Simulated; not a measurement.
## Single-point calculation, with input and output: BaTiO3 (part 2 of 2)

BaTiO3 (slab, 15 atoms in the cell); DFT r2SCAN, scalar-relativistic, plane waves, PAW, no spin polarisation; cutoff 500 eV, 7×7×1 k-mesh, Gaussian smearing of 0.05 eV. The structure derives from an entry of the Crystallography Open Database. It belongs to a series of runs on one base structure; here: functional: r2scan.

Geometry of the input (Å; fractional positions):
```
3.9699  0.0000  0.0000
0.0000  3.9699  0.0000
0.0000  0.0000  24.9247
Ba 0.5000  0.5000  0.3009
O  0.0000  0.0000  0.3009
Ti 0.0000  0.0000  0.3805
O  0.5000  0.0000  0.3805
O  0.0000  0.5000  0.3805
Ba 0.5000  0.5000  0.4602
O  0.0000  0.0000  0.4602
Ti 0.0000  0.0000  0.5398
O  0.5000  0.0000  0.5398
O  0.0000  0.5000  0.5398
Ba 0.5000  0.5000  0.6195
O  0.0000  0.0000  0.6195
Ti 0.0000  0.0000  0.6991
O  0.5000  0.0000  0.6991
O  0.0000  0.5000  0.6991
```

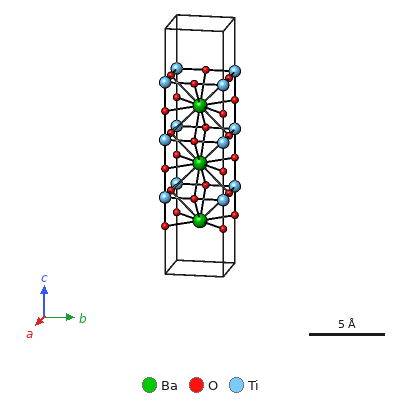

*The structure as given in the input (ball-and-stick view of the cell of the calculation, with the vacuum cut short, seen slightly off an axis). An atom can appear more than once, as a periodic image.*

What the program printed, continued:
```
SCF iter   1: F=—  HF=-30548.646106 eV  |F-HF|=—  |Δ(HF+E_count)|=         —  Δρ=1.62e-2  dr2=1.33e0  dr2_τ=7.29e-1  ethr=1.77e-3  p=-0.234 e·Å  D=-1.08e-1 V/Å  ΔV_dip=2.68 eV  dr2_dipole=5.24e-3  V_vac-E_F(+/−)=4.40/1.71 eV  ⟨swp⟩=9.3  Hψ=3748  notcnv=0  defer=1
efield: sawtooth ramp at fractional position 0.9800 (placed from the atoms, in the widest stretch of the axis that holds none; the zero of the levels goes with the place), width 0.0400; the density the first Hamiltonian is built on has a dipole p = -0.234 e·Å; the dipole correction subtracts the counter field D = -1.08e-1 V/Å, which shifts the + side's vacuum level by +2.68 eV against the − side's; the planar-averaged density in the ramp window peaks in size at 3.0e-5 e/Å³
preconditioner: auto → Resta (q_TF=auto, 2.239 Å⁻¹)  ε∞=3.5  [insulator: Δε(μ)=1.841 eV  Ē_g=11.317 eV  σ=0.050 eV  W_gap=1.00  n_scr=72 (ndim 8)  ℏωp=17.8 eV  f_vac=0.481  D(μ)=0.00/eV (n_scr^D=0)  ε∞_Penn≈3.5  vacuum switching on, ρ_ref=9.3e-3 e/Å³]
SCF iter   2: F=—  HF=-30549.005041 eV  |F-HF|=—  |Δ(HF+E_count)|=   3.59e-1  Δρ=1.28e-2  dr2=5.51e-1  dr2_τ=1.12e-1  ethr=1.11e-3  p=-0.219 e·Å  D=-1.01e-1 V/Å  ΔV_dip=2.51 eV  dr2_dipole=6.73e-3  V_vac-E_F(+/−)=4.38/1.86 eV  ⟨swp⟩=3.0  Hψ=1588  notcnv=0  defer=76
SCF iter   3: F=—  HF=-30548.921296 eV  |F-HF|=—  |Δ(HF+E_count)|=   8.37e-2  Δρ=2.91e-3  dr2=2.69e-2  dr2_τ=2.04e-3  ethr=4.59e-4  p=-0.235 e·Å  D=-1.08e-1 V/Å  ΔV_dip=2.70 eV  dr2_dipole=1.21e-5  V_vac-E_F(+/−)=4.46/1.77 eV  ⟨swp⟩=4.3  Hψ=1213  notcnv=0  defer=76
SCF iter   4: F=—  HF=-30548.920340 eV  |F-HF|=—  |Δ(HF+E_count)|=   9.56e-4  Δρ=1.90e-3  dr2=1.36e-2  dr2_τ=1.70e-3  ethr=2.24e-5  p=-0.239 e·Å  D=-1.10e-1 V/Å  ΔV_dip=2.74 eV  dr2_dipole=7.84e-5  V_vac-E_F(+/−)=4.44/1.70 eV  ⟨swp⟩=2.9  Hψ=1223  notcnv=0  defer=68
SCF iter   5: F=—  HF=-30548.918916 eV  |F-HF|=—  |Δ(HF+E_count)|=   1.42e-3  Δρ=6.30e-4  dr2=1.68e-3  dr2_τ=1.39e-4  ethr=1.13e-5  p=-0.243 e·Å  D=-1.12e-1 V/Å  ΔV_dip=2.79 eV  dr2_dipole=2.72e-5  V_vac-E_F(+/−)=4.48/1.69 eV  ⟨swp⟩=2.0  Hψ=1158  notcnv=0  defer=68
SCF iter   6: F=—  HF=-30548.918756 eV  |F-HF|=—  |Δ(HF+E_count)|=   1.61e-4  Δρ=1.86e-4  dr2=1.70e-4  dr2_τ=1.12e-5  ethr=1.40e-6  p=-0.244 e·Å  D=-1.13e-1 V/Å  ΔV_dip=2.81 eV  dr2_dipole=5.16e-6  V_vac-E_F(+/−)=4.48/1.67 eV  ⟨swp⟩=2.0  Hψ=1076  notcnv=0  defer=68
SCF iter   7: F=—  HF=-30548.918764 eV  |F-HF|=—  |Δ(HF+E_count)|=   8.28e-6  Δρ=9.66e-5  dr2=4.04e-5  dr2_τ=2.85e-6  ethr=1.42e-7  p=-0.244 e·Å  D=-1.13e-1 V/Å  ΔV_dip=2.80 eV  dr2_dipole=7.88e-9  V_vac-E_F(+/−)=4.48/1.67 eV  ⟨swp⟩=2.1  Hψ=1084  notcnv=0  defer=68
SCF iter   8: F=—  HF=-30548.918864 eV  |F-HF|=—  |Δ(HF+E_count)|=   1.00e-4  Δρ=2.24e-5  dr2=1.92e-6  dr2_τ=3.32e-7  ethr=3.37e-8  p=-0.244 e·Å  D=-1.13e-1 V/Å  ΔV_dip=2.81 eV  dr2_dipole=1.20e-8  V_vac-E_F(+/−)=4.47/1.67 eV  ⟨swp⟩=2.0  Hψ=1108  notcnv=0  defer=68
SCF iter   9: F=—  HF=-30548.918865 eV  |F-HF|=—  |Δ(HF+E_count)|=   9.21e-7  Δρ=8.53e-6  dr2=3.17e-7  dr2_τ=3.81e-8  ethr=1.60e-9  p=-0.245 e·Å  D=-1.13e-1 V/Å  ΔV_dip=2.81 eV  dr2_dipole=9.96e-9  V_vac-E_F(+/−)=4.47/1.67 eV  ⟨swp⟩=2.6  Hψ=1107  notcnv=0  defer=68
SCF iter  10: F=—  HF=-30548.918865 eV  |F-HF|=—  |Δ(HF+E_count)|=   2.88e-7  Δρ=5.40e-6  dr2=1.36e-7  dr2_τ=1.53e-8  ethr=8.33e-11  p=-0.245 e·Å  D=-1.13e-1 V/Å  ΔV_dip=2.81 eV  dr2_dipole=1.32e-9  V_vac-E_F(+/−)=4.47/1.67 eV  ⟨swp⟩=19.4  Hψ=6491  notcnv=0
SCF iter  11: F=-30548.918865 eV  HF=-30548.918865 eV  |F-HF|=1.06e-8  |Δ(HF+E_count)|=   5.93e-8  Δρ=1.51e-6  dr2=1.46e-8  dr2_τ=1.39e-9  ethr=8.33e-11  p=-0.245 e·Å  D=-1.13e-1 V/Å  ΔV_dip=2.81 eV  dr2_dipole=6.02e-10  V_vac-E_F(+/−)=4.47/1.67 eV  ⟨swp⟩=11.4  Hψ=5267  notcnv=0
SCF 1 converged in 11 iterations: F = -30548.918865 eV  dr2 = 1.46e-8
  greatest PAW one-centre occupation: 0.999 electrons in one spin orbital (limit 2), on the Ti atom at site 2 (counted from 0), in its partial waves of l = 0
WARN: The output density's exchange-correlation potential varies sharply where the density is thin. Do not read a vacuum level from v_tot or v_xc, or from such a field of the output density. On a cell that repeats whose density bears no net charge and no dipole along the vacuum's axis use v_es (v_loc + v_h of the components); under efield.dipole_correction with no amplitude use v_es + v_field, which holds any external_charges[].barrier, or the levels of the report's work_function block, which leave it out; under a non-zero efield.amplitude the vacuum is tilted and has no level; on a cell that repeats and bears such a dipole with no correction it is tilted too, and efield.dipole_correction with no amplitude gives each side of its ramp a level where efield: is served; in a cell that repeats whose density bears a net charge (total_charge, or a fill off its count) it is curved and has none; of a slab under crystal.periodic whose density bears no net charge use v_es, which has a level on each side, short of where the two are joined; of another it falls or rises all the way out and has none; of a slab beside external_charges read slab_vacuum_level instead, which it has where they leave it neutral. The grid or the basis barely resolves most such structure, and the values can differ between equally converged runs; as a rule a tighter scf.convergence.dr2_threshold does not remove it. Where the density itself ripples (under the LDA too) a higher basis.ecutwfc lessens it. The files hold the spikes' plane waves up to the density's cutoff. Files: v_tot_of_output_density and the like, and their columns of v_z.tsv (output.write_potential); v_xc_of_output_density and the like, and their columns of v_comp_z.tsv (output.write_potential_components). Measured: with its Gaussian average of σ = 0.25 Å subtracted twice, the exchange-correlation potential is over 0.1 eV at 1497 of the grid points where the equally averaged density (valence and model cores) is under 1e-3 e/Å³, and 0.795 eV at the most among them, at an averaged density of 8.6e-9 e/Å³. The input density's (outcome.potential() and, of a run that writes arrays, v_tot and v_xc) is over 0.1 eV, so measured, at 74 points of its own thin density, 0.208 eV at the most. See output.write_potential in the manual, Limitations
SCF converged after 11 iterations
Free energy (F): -30548.918865 eV
Harris-Foulkes:  -30548.918865 eV  (|F-HF|=1.06e-8)
Internal energy: -30548.918865 eV  (E = F + TS)
E sigma→0 (E₀):  -30548.918865 eV
Fermi energy:    4.056819 eV
Dipole field:    D = -0.112701 V/Å  (p = -0.244651 e·Å, saw-weighted, corrected)
Work function:   Φ+ = 4.4748 eV   Φ− = 1.6658 eV
Levels:          The Fermi level and band energies are counted from a zero that moves with the ramp; work functions are not
--- Per-component energies (eV) ---
  E_band       = -1412.216323
  E_kinetic    = 2915.926002
  E_local      = -101582.450456  (includes V_loc(G=0)·N_el)
  E_nonlocal   = 598.780404
  E_hartree    = 49656.958171
  E_xc         = -1423.416845
  E_vxc        = -1810.328931  (∫ρ·V_xc dr)
  E_paw        = -20354.402356  (= ΣΔE_a)
  E_vpaw       = -961.911124  (= ΣTr[D̂ρ^β])
  E_aug_tail   = 0.009723  (compensation charges beyond the density's cutoff)
  E_vtau       = 111.144093  (kinetic-family band-sum trace: ∫τ·v_τ [+ j·A + Jᵃ·Aᵃ] dr)
  E_efield     = 0.013786  (sawtooth field / dipole correction)
  E_vefield    = 2.712019  (∫n·V_field dr)
  E_ewald      = 39640.499297
  E_core_change = -0.836592  (= ΣΔE_core)
  E_smearing   = -0.000000  (= −TS)
  E_closure    = 0.000000  (closes the sum)
  Σ components = -30548.918865   (vs F -30548.918865, Δ=0.00e0)
--- Forces (eV/Å), atoms counted from 1 ---
  atom   1  Ba    -0.00000000     0.00000000     0.40714759
  atom   2  O      0.00000000     0.00000000     0.41580532
  atom   3  Ti    -0.00000000     0.00000000    -1.08978476
  atom   4  O     -0.00000000     0.00000000    -0.18749335
  atom   5  O     -0.00000000     0.00000000    -0.18749335
  atom   6  Ba    -0.00000000     0.00000000     0.16417271
  atom   7  O     -0.00000000     0.00000000     0.26314652
  atom   8  Ti     0.00000000     0.00000000    -0.14577695
  atom   9  O     -0.00000000     0.00000000    -0.07556977
  atom  10  O      0.00000000     0.00000000    -0.07556977
  atom  11  Ba    -0.00000000     0.00000000     0.81829350
  atom  12  O     -0.00000000     0.00000000     0.87863627
  atom  13  Ti     0.00000000     0.00000000    -2.28824990
  atom  14  O     -0.00000000     0.00000000     0.55137092
  atom  15  O     -0.00000000     0.00000000     0.55137092
  max |Σ_I F_I| component: 5.89e-6 eV/Å
--- Stress (GPa, compression-positive) ---
       -1.288976       0.000000      -0.000000
        0.000000      -1.288976       0.000000
       -0.000000       0.000000      -0.518686
  P = ⅓ Tr σ = -1.0322 GPa (-10.322 kbar)
--- Band table (eV; the first three rows and the last of 10) ---
  k-point 0: bands = ["-56.2671", "-56.2535", "-56.1766", "-31.5975", "-31.4527", "-31.4024", "-31.4024", "-31.3617", "-31.3617", "-31.3190", "-31.2966", "-31.2966", "-23.9204", "-22.7097", "-22.3921", "-15.6689", "-15.4292", "-14.8888", "-14.8809", "-14.7132", "-14.6105", "-14.4710", "-14.0082", "-13.8235", "-8.7877", "-8.4565", "-8.4565", "-7.4721", "-7.4721", "-7.3711", "-7.1785", "-7.1785", "-6.9325", "-1.2823", "-0.3941", "-0.2615", "-0.2615", "0.0623", "0.0623", "0.4325", "0.6171", "0.6171", "0.6227", "0.8203", "0.8203", "0.9597", "1.0263", "1.2216", "1.2216", "1.4294", "1.4383", "1.4383", "1.9639", "1.9824", "1.9824", "2.0229", "2.2858", "2.2858", "2.7788", "2.7788", "4.7412", "4.8096", "4.9385", "4.9385", "5.2003", "5.3185", "5.5811", "5.5811", "6.2238", "6.2238", "6.2980", "6.9304", "6.9345", "6.9402", "7.1511"]
  k-point 1: bands = ["-56.2669", "-56.2533", "-56.1764", "-31.5970", "-31.4522", "-31.4144", "-31.4020", "-31.3741", "-31.3613", "-31.3184", "-31.3073", "-31.2962", "-23.9036", "-22.6865", "-22.3695", "-15.5945", "-15.3985", "-14.8852", "-14.8691", "-14.6910", "-14.6246", "-14.4372", "-13.9819", "-13.8784", "-8.7990", "-8.4364", "-8.4273", "-7.4576", "-7.4342", "-7.4036", "-7.1528", "-7.1379", "-6.9677", "-1.3240", "-0.5596", "-0.3576", "-0.2510", "-0.2505", "-0.1159", "0.0428", "0.2717", "0.4880", "0.4888", "0.5869", "0.6732", "0.9861", "1.0370", "1.1204", "1.2021", "1.2842", "1.3926", "1.6318", "1.6784", "1.7755", "1.8816", "1.9826", "2.1322", "2.1833", "2.4661", "2.5136", "4.9496", "5.1248", "5.1755", "5.2531", "5.4918", "5.5848", "5.5943", "5.7102", "6.2304", "6.2640", "6.3766", "7.1033", "7.2855", "7.3139", "7.5867"]
  k-point 2: bands = ["-56.2665", "-56.2529", "-56.1759", "-31.5959", "-31.4508", "-31.4410", "-31.4016", "-31.4010", "-31.3603", "-31.3312", "-31.3170", "-31.2954", "-23.8653", "-22.6335", "-22.3177", "-15.4970", "-15.3670", "-14.8866", "-14.7860", "-14.6748", "-14.6063", "-14.3309", "-13.9951", "-13.8851", "-8.8108", "-8.4034", "-8.3600", "-7.4721", "-7.4200", "-7.3459", "-7.1064", "-7.0427", "-7.0349", "-1.4228", "-1.1313", "-0.9398", "-0.8796", "-0.5302", "-0.3615", "-0.2190", "-0.1791", "-0.0676", "0.1402", "0.3687", "0.4136", "0.6521", "0.7025", "0.9319", "1.0965", "1.2066", "1.2766", "1.3953", "1.4860", "1.7007", "1.8198", "1.8255", "2.0739", "2.1539", "2.1979", "2.2224", "4.9884", "5.6084", "5.8598", "5.9077", "5.9135", "5.9984", "6.1379", "6.2399", "6.3021", "6.4366", "6.5174", "7.4285", "7.6690", "7.7239", "8.2319"]
  k-point 9: bands = ["-56.2653", "-56.2515", "-56.1745", "-31.5929", "-31.4590", "-31.4589", "-31.4473", "-31.4202", "-31.4200", "-31.3479", "-31.3478", "-31.3134", "-23.7684", "-22.5067", "-22.1917", "-15.0328", "-14.7965", "-14.7258", "-14.6437", "-14.5424", "-14.5272", "-13.9305", "-13.7993", "-13.7697", "-8.9977", "-8.9895", "-8.9013", "-8.0190", "-7.9517", "-7.8685", "-7.5925", "-7.5147", "-7.1950", "-1.9266", "-1.8236", "-1.5227", "-1.4175", "-1.2933", "-1.2424", "-1.1196", "-0.9344", "-0.5690", "-0.2823", "-0.1372", "-0.1345", "0.0544", "0.0891", "0.1920", "0.5924", "0.6063", "1.2062", "1.7219", "1.8276", "2.1076", "2.1834", "2.2189", "2.3199", "2.4012", "2.4284", "3.3699", "6.4989", "6.5506", "6.7338", "6.7813", "6.8967", "6.9083", "7.0209", "7.0271", "7.0373", "7.3696", "7.7899", "8.0689", "8.7806", "9.0025", "9.6010"]
```

Key numbers:

| quantity | value |
| --- | --- |
| outcome | converged |
| electrons treated | 120 |
| free energy | −30548.9189 eV |
| vacuum level above the Fermi level, top face | 4.47 eV |
| vacuum level above the Fermi level, bottom face | 1.67 eV |
| Fermi energy | 4.057 eV |
| gap on the k-point mesh | 1.37 eV |
| vacuum level above the Fermi level (upper face) | 4.47 eV |
| largest force (length of the vector) | 2.288 eV/Å |
| hardware | 2 threads of Arm Neoverse V1, 24 GiB of memory available, shared host |
| wall time | 72 s (CPU time 2.3 min) |
| peak memory | 1.4 GiB |

Notes:

The program warns: the exchange-correlation potential is rough where the density is thin.
